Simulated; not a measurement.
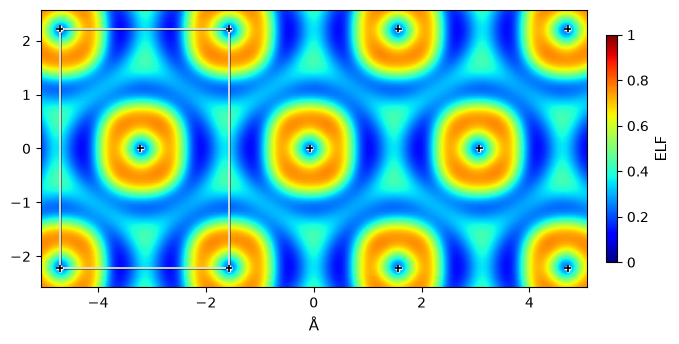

The electron localisation function on a plane through atoms (crosses mark nuclei in the plane).

All numbers below come from an electronic-structure code, DFT PBE, scalar-relativistic, plane waves, PAW.

Candidates:
A. GaP, a = 9.54 Å, b = 9.54 Å, c = 9.54 Å, α = 109.47°, β = 109.47°, γ = 109.47°. Space group F-43m; a cell that goes back to a database of computed crystals (as listed there, or changed since), not necessarily the ambient phase.
B. Ga$_{15}$SbP$_{16}$ (cell with a defect), a = 9.54 Å, b = 9.54 Å, c = 9.54 Å, α = 109.47°, β = 109.47°, γ = 109.47°. 
C. Mo, a = 3.14 Å, b = 3.14 Å, c = 3.14 Å, α = 90.00°, β = 90.00°, γ = 90.00°. Space group P4/nmm; not relaxed (largest force 0.4 eV/Å); computed pressure about 5 GPa in this cell; computed without spin polarisation.

Q: Which candidate gave the map?

A: Candidate C: Mo on the (11̄0) plane of the conventional cell, which holds Mo. Mo–Mo (2.68 Å): the ELF is about 0.30 at the midpoint. Mo–Mo (2.77 Å): the ELF is about 0.30 at the midpoint: no shared electron pair shows on this line.

Wall time of the runs: PBE single point (2 runs, 2 to 32 atoms), 11 to 14 s each on 2 to 4 threads; PBE relaxation (32 atoms), 91 s on 4 threads. They ran on Arm Neoverse V1 or Intel Xeon Platinum 8259CL (Skylake/Cascade Lake). The times give a sense of scale, and aren't a controlled comparison. The hosts were shared, and the program was a development build.
